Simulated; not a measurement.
GeSi6: single-point calculation (part 3 of 3)

GeSi6 (slab, 7 atoms in the cell); DFT, PBEsol, plane waves, PAW, spin-polarised; cutoff 50 eV, 9×9×1 k-mesh, Gaussian smearing of 0.05 eV, collinear spins. The structure derives from an entry of the Crystallography Open Database. Some settings of this run were made unusual or wrong on purpose.

Geometry of the input (Å; fractional positions):
```
3.8417  0.0000  0.0000
-1.9209  3.3270  0.0000
0.0000  0.0000  26.0577
Si 0.3333  0.6667  0.3262
Si 0.0000  0.0000  0.3563
Si 0.0000  0.0000  0.4466
Si 0.6666  0.3333  0.4758
Si 0.6662  0.3331  0.5668
Si 0.3329  0.6664  0.5970
Ge 0.3352  0.6676  0.6905
```

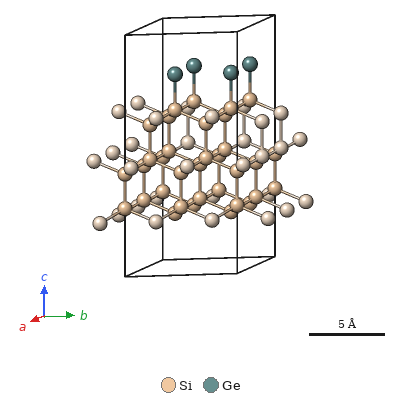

The input geometry (ball-and-stick view of the 2 × 2 repeat of the cell, with the vacuum cut short, seen slightly off an axis; neighbours outside the cell are drawn fainter).

What the program printed, continued
```
SCF iter  30: F=—  HF=-6892.755624 eV  |F-HF|=—  |Δ(HF+E_count)|=   2.48e-9  Δρ=3.85e-7 (↑2.92e-7 ↓3.85e-7)  dr2=1.75e-9  dr2_m=2.47e-10  M=-0.682 μB ∫|m|=0.824 μB  β_m=0.79  ethr=1.25e-10  p=-0.526 e·Å  D=-2.86e-1 V/Å  ΔV_dip=7.44 eV  dr2_dipole=6.55e-10  V_vac-E_F(+/−)=14.49/7.12 eV  ⟨swp⟩=3.1  Hψ=3235  notcnv=0
SCF iter  31: F=-6892.755624 eV  HF=-6892.755624 eV  |F-HF|=1.33e-10  |Δ(HF+E_count)|=  2.65e-10  Δρ=1.24e-7 (↑9.17e-8 ↓1.24e-7)  dr2=1.86e-10  dr2_m=2.63e-11  M=-0.682 μB ∫|m|=0.824 μB  ethr=4.59e-12  p=-0.526 e·Å  D=-2.86e-1 V/Å  ΔV_dip=7.44 eV  dr2_dipole=7.68e-11  V_vac-E_F(+/−)=14.49/7.12 eV  ⟨swp⟩=2.8  Hψ=2617  notcnv=0
WARN: efield: at this solve's end the planar-averaged density reaches 8.64e-4 e/Å³ inside the ramp window [0.9500, 0.0667] (bound 1e-5 e/Å³); the window's nearer edge stands 6.76 Å from this solve's nearest atom along the axis. Its work functions, free energy, forces, stress, dipole, levels and responses can be off, and this figure does not tell by how much. The cell may have no vacuum along `efield.axis`. A short vacuum, a low `basis.ecutwfc` or `basis.ecutrho_ratio` and negative occupations (`scf.occupations.method`) can put density there. See the manual's quickstart, § The vacuum guard
SCF 1 converged in 31 iterations: F = -6892.755624 eV  dr2 = 1.86e-10
  greatest PAW one-centre occupation: 1.573 electrons in one spin orbital (limit 2), on the Ge atom at site 6 (counted from 0), in its partial waves of l = 0
```

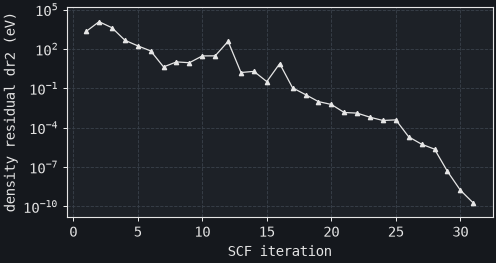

Convergence of the self-consistent field: density residual dr2 against the SCF iteration. The residual falls unevenly and jumps up by a factor of two or more 5 times on the way down.

```
SCF converged after 31 iterations
Magnetization: -0.6821 μB (18.6589 up, 19.3411 down)
Absolute magnetization: 0.8239 μB (∫|ρ↑−ρ↓|, with the PAW one-centre terms)
Spin contamination: 0.0777 ħ² per cell (⟨S²⟩ above its minimum at these occupations)
Per-site moments (μB) at R_I (Å): [(-0.16817189743010086, 0.9704316145543644), (-0.018765723352226385, 0.9704316145543644), (-0.029592952704744654, 0.9673454679259679), (-0.012711878814497658, 0.9673454679259679), (-0.0016139131279352126, 0.9708775398163748), (-0.0021094976414998616, 0.9708775398163748), (0.012021914406454328, 1.0051871524113354)]
Free energy (F): -6892.755624 eV
Harris-Foulkes:  -6892.755624 eV  (|F-HF|=1.33e-10)
Internal energy: -6892.752309 eV  (E = F + TS)
E sigma→0 (E₀):  -6892.753967 eV
Entropy (-TS):   -0.003315 eV (-0.474 meV/atom)
Fermi energy:    -1.745816 eV
Dipole field:    D = -0.285594 V/Å  (p = -0.525660 e·Å, saw-weighted, corrected)
Work function:   Φ+ = 14.4859 eV (in doubt: plateau slope 2.6e-1 eV/Å)   Φ− = 7.1155 eV (in doubt: plateau slope 1.7e-1 eV/Å)
Levels:          The Fermi level and band energies are counted from a zero that moves with the ramp; work functions are not
Vacuum region:   at the solve's end the planar-averaged density reaches 8.64e-4 e/Å³ inside the ramp window [0.9500, 0.0667] (bound 1e-5 e/Å³)
--- Per-component energies (eV) ---
  E_band       = -525.193007
  E_kinetic    = 580.882393
  E_local      = -13436.932004  (includes V_loc(G=0)·N_el)
  E_nonlocal   = 244.992000
  E_hartree    = 6300.545289
  E_xc         = -511.143585
  E_vxc        = -482.405259  (∫ρ·V_xc dr)
  E_paw        = -4655.093528  (= ΣΔE_a)
  E_vpaw       = -41.992609  (= ΣTr[D̂ρ^β])
  E_aug_tail   = -1.577707  (compensation charges beyond the density's cutoff)
  E_efield     = 0.075063  (sawtooth field / dipole correction)
  E_vefield    = 10.750498  (∫n·V_field dr)
  E_ewald      = 4584.392469
  E_core_change = 1.107300  (= ΣΔE_core)
  E_smearing   = -0.003315  (= −TS)
  E_closure    = 0.000000  (closes the sum)
  Σ components = -6892.755624   (vs F -6892.755624, Δ=0.00e0)
--- Forces (eV/Å), atoms counted from 1 ---
  atom   1  Si    -0.00098911    -0.00057106     0.46245874
  atom   2  Si     0.00016009     0.00009243    -1.03758920
  atom   3  Si    -0.00455091    -0.00262747     0.27118978
  atom   4  Si     0.00319190     0.00184284     0.36159480
  atom   5  Si     0.00248614     0.00143537    -0.00835417
  atom   6  Si     0.03025451     0.01746745     6.79568081
  atom   7  Ge    -0.03189911    -0.01841696    -6.75818816
  max |Σ_I F_I| component: 8.68e-2 eV/Å
--- Band table (eV; the first three rows and the last of 50) ---
  k-point 0 ↑: bands = ["-74.6874", "-28.8978", "-28.3108", "-28.3107", "-13.8825", "-12.9411", "-12.0747", "-7.8780", "-5.7766", "-4.5006", "-3.4878", "-3.4872", "-2.9621", "-2.8374", "-2.8353", "-2.3693", "-2.3667", "-1.6777", "-1.6761", "-1.0295", "-0.4640", "-0.4526", "0.2621", "1.0291", "1.5822", "1.7651", "1.7656"]
  k-point 1 ↑: bands = ["-75.2086", "-29.4959", "-29.0639", "-28.3008", "-13.7387", "-12.7914", "-11.9323", "-7.8696", "-6.6610", "-5.4664", "-4.3048", "-3.9303", "-3.2975", "-3.1793", "-3.0215", "-2.8499", "-2.6360", "-2.2974", "-2.1004", "-1.3587", "-1.0932", "-0.8781", "0.8429", "1.2151", "1.5799", "1.9500", "2.0606"]
  k-point 2 ↑: bands = ["-75.6896", "-29.8428", "-29.7715", "-29.3684", "-13.3032", "-12.3655", "-11.5040", "-8.9320", "-7.7876", "-6.0276", "-5.3328", "-4.9356", "-4.2213", "-3.8200", "-3.3900", "-3.3371", "-2.6894", "-1.9182", "-1.5740", "-1.2733", "-0.8459", "-0.6523", "0.4262", "0.9717", "1.4854", "2.3231", "2.7267"]
  k-point 24 ↓: bands = ["-77.1142", "-31.4280", "-30.4497", "-29.5682", "-11.6279", "-11.0130", "-10.1200", "-9.2602", "-8.8128", "-8.6311", "-8.1896", "-6.2230", "-5.2654", "-4.9812", "-4.7931", "-4.2046", "-4.1312", "-3.0157", "-2.2421", "-2.0942", "-1.6268", "-0.4738", "0.3851", "0.7852", "1.2235", "1.6337", "2.3849"]
```

Outcome

```tsv
quantity	value
outcome	converged
electrons treated	38
free energy	−6892.7556 eV
Fermi energy	−1.746 eV
gap on the k-point mesh	none (metallic)
net moment of the cell	−0.68 μB
integrated absolute moment	0.82 μB
largest force (length of the vector)	6.796 eV/Å
wall time	15 s
peak memory	0.25 GiB
```

This input holds a deliberate fault: a cutoff far too low (`basis.ecutwfc`). The plane-wave basis is far from complete, so energies, forces and above all the stress are wrong. The run converged all the same; its numbers are those of the faulty input and shouldn't be used. Notes on the run: the cutoff is below the recommended one; the density in the vacuum is higher than it should be, so vacuum levels may be off.

Hardware: one thread of Arm Neoverse V2. The host was shared, and the program was a development build.
